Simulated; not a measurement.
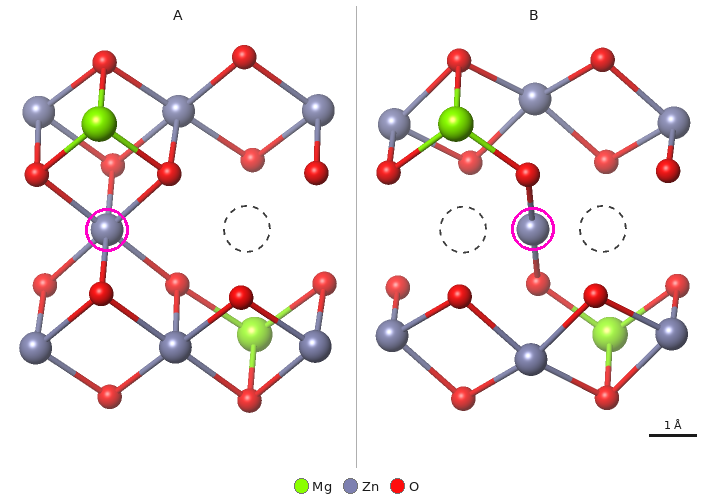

A vacancy jump of zinc in MgZnO$_{2}$ (R-3m phase), in a neutral cell with 15 atoms, whose images lie 6.1 Å apart. One frame is the relaxed vacancy; in the other the neighbouring Zn atom (ringed) was set half-way along its jump of 3.04 Å and all atoms were relaxed in the symmetry of that start. Dashed circles mark empty sites. The picture is a ball-and-stick view of the slice 3.8 Å thick through the jump, out to 4.3 Å from its middle, seen across the jump.

The calculation used DFT PBE, scalar-relativistic, plane waves, PAW. Settings: plane-wave cutoff 420 eV; k-point mesh 6 × 6 × 6; occupations gaussian; smearing width 0.05 eV; no spin polarisation; atoms relaxed in a fixed cell; force threshold 0.02 eV/Å.

**Which frame is the half-way one, and how far apart are the two in energy?**

Frame B is the half-way start after relaxation. It lies 0.58 eV above the relaxed vacancy. The atom stays half-way, on the straight line. The symmetry of the start was kept and can hold it there, so for a path with one hump at the middle this is the barrier or an upper bound to it. There it has 2 O as nearest neighbours, the closest at 1.77 Å. Both cells are metallic on the mesh.

Limits of the set-up: the periodic images lie only 6.1 Å apart, so the values are limited by the cell's size.

Time and hardware: of two of the runs behind this (PBE relaxation; inputs of 15 atoms), the shorter took 50 s of wall time and the longer 2.5 min, on 4 threads of Arm Neoverse V1. Launch command: `dft run input.yaml --threads 4 --pin off --max-ram 9216MiB --backend cpu --events-out ev --progress --plain --runs-dir out`. The hosts were shared, so the times are rough. The program was a development build.
